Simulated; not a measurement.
# FeAgO2: a changed input and its effect

System: FeAgO2 (P6₃/mmc, 8 atoms in the cell).
Method of run 1: DFT, PBE, plane waves, PAW, Ueff = 5 eV on Fe d, spin-polarised.

The structure derives from an entry of the Crystallography Open Database. Text and figures count atoms from 1; the logs count them from 0 in places.

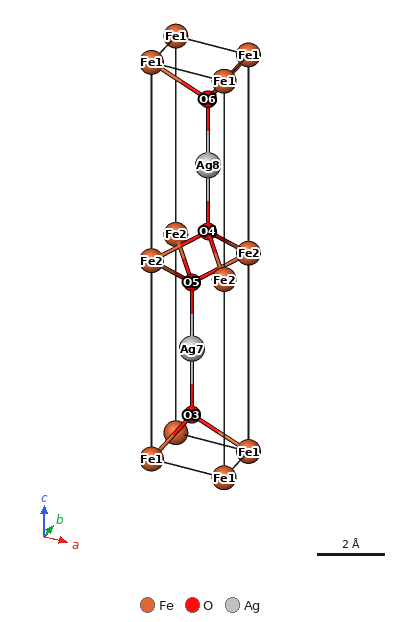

Figure 1. The structure (ball-and-stick view of the cell of the calculation, seen slightly off an axis; atoms are numbered from 1 in the order of the input).

**The input, run 1**
```yaml
crystal:
  lattice:
    - [3.0184638, 0.0, 0.0]
    - [-1.5092319, 2.61406514, 0.0]
    - [0.0, 0.0, 12.31124015]
  atoms:
    - { symbol: Fe, position: [0.0, 0.0, 0.0], spin: 3.4 }
    - { symbol: Fe, position: [0.0, 0.0, 0.5], spin: -3.4 }
    - { symbol: O, position: [0.3333, 0.6667, 0.0833] }
    - { symbol: O, position: [0.6666, 0.3333, 0.5833] }
    - { symbol: O, position: [0.3333, 0.6667, 0.4167] }
    - { symbol: O, position: [0.6667, 0.3334, 0.9167] }
    - { symbol: Ag, position: [0.3333, 0.6667, 0.25] }
    - { symbol: Ag, position: [0.6666, 0.3333, 0.75] }
kpoints:
  mp_grid: { grid: [7, 7, 2], shift: [0, 0, 0] }
magnetization:
  spin_polarized: true
scf:
  occupations: { method: fermi_dirac }
hamiltonian:
  pseudopotentials: { kind: paw }
  xc: pbe
  hubbard: { sites: [{ species: Fe, l: d, u_eff: 5.0 }], double_counting: fll }
basis:
  ecutwfc: 420
output:
  forces: true
  stress: true
  eigenvalues: true
  write_density: true
  write_potential: true
  elf: true
  volumetric_format: npy
```

Command:
```bash
dft run input.yaml --threads 1 --pin off --max-ram 2560MiB --backend cpu --events-out ev --progress --plain --runs-dir out
```

Hardware: 1 thread of AMD EPYC (Zen 4), 64 GiB of memory available, shared host.

**Output, shortened to warnings, some set-up lines, iterations and results (run 1)**
```
Basis set: ecut = 420 eV, 1865 PW (Γ), exchange–correlation on 48×48×180 points (8 copies of the dense FFT grid, shifted against one another)
Symmetry: 1 space group operations
k-points: 50 of 98 (time reversal used)
Initial density: superposition of atomic densities (chi_scale 0.1, normalization cell, long waves kept (reshape's long-wave potential 0.58 eV rms))
[...]
SCF iter   1: F=—  HF=-26403.258102 eV  |F-HF|=—  |Δ(HF+E_count)|=         —  Δρ=6.72e-2 (↑6.72e-2 ↓6.72e-2)  dr2=4.85e0  dr2_m=3.00e0  M=0.000 μB ∫|m|=9.001 μB  β_m=1.00  …
SCF iter   2: F=—  HF=-26402.906043 eV  |F-HF|=—  |Δ(HF+E_count)|=   3.52e-1  Δρ=3.07e-2 (↑3.07e-2 ↓3.07e-2)  dr2=3.14e0  dr2_m=4.51e-1  M=-0.000 μB ∫|m|=9.765 μB  β_m=1.00  …
SCF iter   3: F=—  HF=-26403.273232 eV  |F-HF|=—  |Δ(HF+E_count)|=   3.67e-1  Δρ=1.48e-2 (↑1.48e-2 ↓1.48e-2)  dr2=1.73e0  dr2_m=2.90e-3  M=-0.000 μB ∫|m|=9.796 μB  β_m=1.00  …
SCF iter   4: F=—  HF=-26403.763673 eV  |F-HF|=—  |Δ(HF+E_count)|=   4.90e-1  Δρ=1.10e-2 (↑1.10e-2 ↓1.10e-2)  dr2=2.73e-1  dr2_m=2.54e-2  M=0.000 μB ∫|m|=9.771 μB  β_m=0.30  …
SCF iter   5: F=—  HF=-26404.078278 eV  |F-HF|=—  |Δ(HF+E_count)|=   3.15e-1  Δρ=6.07e-3 (↑6.07e-3 ↓6.07e-3)  dr2=1.49e-1  dr2_m=1.65e-3  M=-0.000 μB ∫|m|=9.821 μB  β_m=1.00  …
[... 8 lines ...]
SCF iter  14: F=—  HF=-26404.419990 eV  |F-HF|=—  |Δ(HF+E_count)|=   2.71e-5  Δρ=6.68e-5 (↑6.68e-5 ↓6.68e-5)  dr2=3.91e-6  dr2_m=2.37e-6  M=-0.000 μB ∫|m|=9.828 μB  β_m=0.77  …
SCF iter  15: F=—  HF=-26404.420000 eV  |F-HF|=—  |Δ(HF+E_count)|=   1.01e-5  Δρ=4.25e-5 (↑4.24e-5 ↓4.25e-5)  dr2=2.98e-6  dr2_m=7.14e-7  M=-0.000 μB ∫|m|=9.828 μB  β_m=0.88  …
SCF iter  16: F=—  HF=-26404.420001 eV  |F-HF|=—  |Δ(HF+E_count)|=   5.83e-7  Δρ=1.15e-5 (↑1.15e-5 ↓1.15e-5)  dr2=3.49e-7  dr2_m=4.48e-8  M=0.000 μB ∫|m|=9.828 μB  β_m=0.94  …
SCF iter  17: F=-26404.420001 eV  HF=-26404.420001 eV  |F-HF|=4.50e-8  |Δ(HF+E_count)|=   3.06e-8  Δρ=4.21e-6 (↑4.21e-6 ↓4.20e-6)  dr2=5.65e-8  dr2_m=1.43e-9  M=-0.000 μB …
SCF 1 converged in 17 iterations: F = -26404.420001 eV  dr2 = 5.65e-8
SCF converged after 17 iterations
Magnetization: -0.0000 μB (47.0000 up, 47.0000 down)
Absolute magnetization: 9.8348 μB (∫|ρ↑−ρ↓|, with the PAW one-centre terms)
Spin contamination: 4.9971 ħ² per cell (⟨S²⟩ above its minimum at these occupations)
Per-site moments (μB) at R_I (Å): [(3.95057273559283, 0.8340394301227496), (-3.9505732847276875, 0.8340396418397302), (0.269958972022981, 0.8340396418397305), (-0.26995888589443895, 0.8340396418397302), (-0.2699588795181133, 0.8340396418397305), (0.26995891422634916, 0.8340394301227496), …
Free energy (F): -26404.420001 eV
Harris-Foulkes:  -26404.420001 eV  (|F-HF|=4.50e-8)
Internal energy: -26404.419604 eV  (E = F + TS)
E sigma→0 (E₀):  -26404.419802 eV
Entropy (-TS):   -0.000396 eV (-0.050 meV/atom)
Fermi energy:    12.743285 eV
--- Per-component energies (eV) ---
  E_band       = -1275.221739
  E_kinetic    = 2424.601342
  E_local      = -11445.425743  (includes V_loc(G=0)·N_el)
  E_nonlocal   = 806.075252
  E_hartree    = 4830.402286
  E_xc         = -892.876178
  E_vxc        = -1139.619148  (∫ρ·V_xc dr)
  E_hubbard    = 3.171553  (on-site DFT+U / exact-exchange correction)
  E_vhub       = -22.583347  (the Hubbard potential's part of the band-sum identity)
  E_paw        = -11169.333162  (= ΣΔE_a)
  E_vpaw       = -1559.073548  (= ΣTr[D̂ρ^β])
  E_aug_tail   = 0.011731  (compensation charges beyond the density's cutoff)
  E_ewald      = -10961.046685
  E_smearing   = -0.000396  (= −TS)
  E_closure    = 0.000000  (closes the sum)
  Σ components = -26404.420001   (vs F -26404.420001, Δ=0.00e0)
--- Forces (eV/Å), atoms counted from 1 ---
  atom   1  Fe    -0.00071166     0.00124446    -0.00000027
  atom   2  Fe    -0.00142939     0.00000124    -0.00000005
  atom   3  O      0.00095078    -0.00029004     0.11520669
  atom   4  O      0.00067736     0.00061873     0.11520633
  atom   5  O      0.00071627    -0.00069622    -0.11520633
  atom   6  O     -0.00028627    -0.00105036    -0.11520684
  atom   7  Ag     0.00000310    -0.00000621     0.00000030
  atom   8  Ag     0.00007975     0.00017846     0.00000016
  max |Σ_I F_I| component: 6.49e-8 eV/Å
--- Stress (GPa, compression-positive) ---
        9.631028      -0.000698       0.002056
       -0.000698       9.630405       0.003561
        0.002056       0.003561      12.100460
  P = ⅓ Tr σ = 10.4540 GPa (104.540 kbar)
Occupation matrices written to [file]
```

For run 2 the input was changed thus:
```diff
+  convergence: { dr2_threshold: 1.0e-08 }
-  hubbard: { sites: [{ species: Fe, l: d, u_eff: 5.0 }], double_counting: fll }
```

What does this change do to the results?

The total energies belong to different models, so their difference says nothing on which is more stable or more accurate. The pressure goes from 10.45 to 5.28 GPa. On the same kind of shared host run 2 took about 1.7 times as long.

**Output, shortened to warnings, some set-up lines, iterations and results (run 2)**
```
Warning: output.stress: scf.convergence.dr2_threshold = 1e-8 eV is looser than the 8e-10 eV advised for a printed stress (1e-10 eV for each atom of the cell: 8). What an SCF threshold leaves in a stress goes as its square root, and in the free energy as the threshold itself, and one threshold admits the most on a small cell: of the crystals measured, under no hybrid functional and no lock of the …
Basis set: ecut = 420 eV, 1865 PW (Γ), exchange–correlation on 48×48×180 points (8 copies of the dense FFT grid, shifted against one another)
Symmetry: 1 space group operations
k-points: 50 of 98 (time reversal used)
Initial density: superposition of atomic densities (chi_scale 0.1, normalization cell, long waves kept (reshape's long-wave potential 0.58 eV rms))
[...]
SCF iter   1: F=—  HF=-26408.589370 eV  |F-HF|=—  |Δ(HF+E_count)|=         —  Δρ=4.23e-2 (↑4.23e-2 ↓4.23e-2)  dr2=6.87e0  dr2_m=1.83e-1  M=-0.000 μB ∫|m|=6.592 μB  β_m=0.30  …
SCF iter   2: F=—  HF=-26408.341257 eV  |F-HF|=—  |Δ(HF+E_count)|=   2.48e-1  Δρ=3.47e-2 (↑3.47e-2 ↓3.47e-2)  dr2=2.31e0  dr2_m=7.91e-1  M=-0.000 μB ∫|m|=7.575 μB  β_m=0.44  …
SCF iter   3: F=—  HF=-26408.259840 eV  |F-HF|=—  |Δ(HF+E_count)|=   8.14e-2  Δρ=2.69e-2 (↑2.69e-2 ↓2.69e-2)  dr2=1.07e0  dr2_m=5.48e-1  M=0.000 μB ∫|m|=8.050 μB  β_m=0.62  …
SCF iter   4: F=—  HF=-26408.235845 eV  |F-HF|=—  |Δ(HF+E_count)|=   2.40e-2  Δρ=1.40e-2 (↑1.39e-2 ↓1.40e-2)  dr2=6.92e-1  dr2_m=1.06e-1  M=-0.002 μB ∫|m|=8.311 μB  β_m=0.58  …
SCF iter   5: F=—  HF=-26408.121649 eV  |F-HF|=—  |Δ(HF+E_count)|=   1.14e-1  Δρ=3.11e-3 (↑3.11e-3 ↓3.10e-3)  dr2=1.36e-1  dr2_m=2.23e-3  M=0.001 μB ∫|m|=8.442 μB  β_m=0.79  …
[... 12 lines ...]
SCF iter  18: F=-26408.101201 eV  HF=-26408.101201 eV  |F-HF|=4.33e-9  |Δ(HF+E_count)|=  1.49e-10  Δρ=7.71e-7 (↑7.71e-7 ↓5.69e-7)  dr2=4.43e-9  dr2_m=1.03e-10  M=0.000 μB …
SCF 1 converged in 18 iterations: F = -26408.101201 eV  dr2 = 4.43e-9
SCF iter   1: F=—  HF=-26408.101201 eV  |F-HF|=—  |Δ(HF+E_count)|=         —  Δρ=7.71e-7 (↑7.71e-7 ↓5.69e-7)  dr2=4.43e-9  dr2_m=1.03e-10  M=0.000 μB ∫|m|=8.414 μB  …
SCF iter   2: F=—  HF=-26409.458388 eV  |F-HF|=—  |Δ(HF+E_count)|=    1.36e0  Δρ=1.30e-1 (↑1.30e-1 ↓7.87e-2)  dr2=9.11e1  dr2_m=3.03e0  M=-2.008 μB ∫|m|=3.058 μB  …
SCF iter   3: F=—  HF=-26408.045686 eV  |F-HF|=—  |Δ(HF+E_count)|=    1.41e0  Δρ=2.43e-2 (↑1.73e-2 ↓2.43e-2)  dr2=2.89e0  dr2_m=1.45e-1  M=0.451 μB ∫|m|=2.359 μB  …
SCF converged after 18 iterations
Magnetization: 0.0000 μB (47.0000 up, 47.0000 down)
Absolute magnetization: 8.4192 μB (∫|ρ↑−ρ↓|, with the PAW one-centre terms)
Spin contamination: 4.0324 ħ² per cell (⟨S²⟩ above its minimum at these occupations)
Per-site moments (μB) at R_I (Å): [(3.4292469874764806, 0.8340394301227496), (-3.429240041051914, 0.8340396418397302), (0.2073370618795264, 0.8340396418397305), (-0.20733903876328, 0.8340396418397302), (-0.20733903878902352, 0.8340396418397305), (0.20733704228507732, 0.8340394301227496), …
Free energy (F): -26408.101201 eV
Harris-Foulkes:  -26408.101201 eV  (|F-HF|=4.33e-9)
Internal energy: -26407.891308 eV  (E = F + TS)
E sigma→0 (E₀):  -26407.996254 eV
Entropy (-TS):   -0.209892 eV (-26.237 meV/atom)
Fermi energy:    12.413063 eV
--- Per-component energies (eV) ---
  E_band       = -1234.426917
  E_kinetic    = 2428.175506
  E_local      = -11470.069768  (includes V_loc(G=0)·N_el)
  E_nonlocal   = 806.558660
  E_hartree    = 4850.804562
  E_xc         = -892.263483
  E_vxc        = -1138.844759  (∫ρ·V_xc dr)
  E_paw        = -11170.061761  (= ΣΔE_a)
  E_vpaw       = -1561.866876  (= ΣTr[D̂ρ^β])
  E_aug_tail   = 0.011661  (compensation charges beyond the density's cutoff)
  E_ewald      = -10961.046685
  E_smearing   = -0.209892  (= −TS)
  E_closure    = -0.000000  (closes the sum)
  Σ components = -26408.101201   (vs F -26408.101201, Δ=0.00e0)
--- Forces (eV/Å), atoms counted from 1 ---
  atom   1  Fe    -0.00044993     0.00077925     0.00000008
  atom   2  Fe    -0.00089714     0.00000462    -0.00000008
  atom   3  O      0.00032598    -0.00033431    -0.12142376
  atom   4  O      0.00040916     0.00003988    -0.12135393
  atom   5  O      0.00044940    -0.00012057     0.12135408
  atom   6  O      0.00007373    -0.00054119     0.12142342
  atom   7  Ag    -0.00000281    -0.00000142     0.00007760
  atom   8  Ag     0.00009161     0.00017375    -0.00007741
  max |Σ_I F_I| component: 1.42e-9 eV/Å
--- Stress (GPa, compression-positive) ---
        3.281981       0.000376       0.000303
        0.000376       3.282504       0.000525
        0.000303       0.000525       9.273700
  P = ⅓ Tr σ = 5.2794 GPa (52.794 kbar)
```

**The two runs side by side**

```csv
quantity,run 1,run 2
outcome,converged,converged
free energy per atom (eV),−3300.5525,−3301.0127
"energy per atom, smearing taken to zero (eV)",−3300.5525,−3300.9995
net moment of the cell (μB),0.00,0.00
absolute moment of the cell (μB),9.83,8.42
pressure (GPa),10.45,5.28
largest force (eV/Å),0.115,0.121
SCF iterations,17,–
irreducible k-points,50,50
plane waves at Γ,1865,1865
wall time (shared host),76 s,2.2 min
```

For run 1: The cell is under a pressure of 10.5 GPa at this level, so it is not at its equilibrium volume. For run 2: Warnings: the search outside the symmetry group is no proof of a minimum; the SCF threshold is looser than advised for the printed stress.
